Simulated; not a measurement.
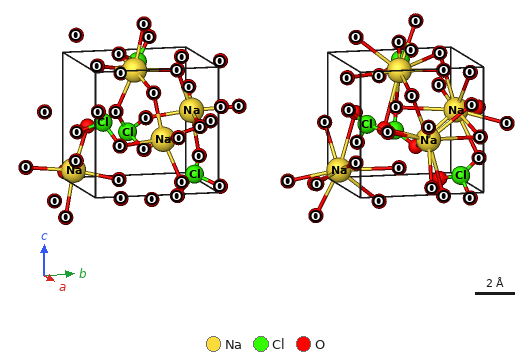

Two geometries of solid NaClO3 (set up in P2_13), drawn at one scale. One is the start of a relaxation, the other its converged end. A ball-and-stick model of the cell of the calculation, seen slightly off an axis.

Theory: DFT, PBE, plane-wave PAW, default files, scalar-relativistic. Settings: plane-wave cutoff 420 eV; k-point mesh 5 × 5 × 5; occupations fermi dirac; smearing width 0.05 eV; no spin polarisation; atoms relaxed in a fixed cell; force threshold 0.02 eV/Å; at most 60 steps.

> Which of the two is the end point?

The left one is the relaxed one. The energy falls by 827 meV per atom in 11 geometry steps. The largest force component goes from 8 to 0.003 eV/Å. The largest moves, 0.99 Å, are those of O atoms. Largest moves by element: O 0.99 Å, Cl 0.15 Å, Na 0.03 Å. The cell doesn't change. Some distances before and after: Na–O 3.105 → 2.402 Å, Na–O 2.853 → 3.489 Å, Na–O 2.732 → 2.463 Å, Cl–O 1.378 → 1.511 Å. Bond angles that change, for instance: O–Cl–O 115.7° → 106.8°, Na–O–Cl 107.2° → 111.5°. The space group stays P2_13 (No. 198).
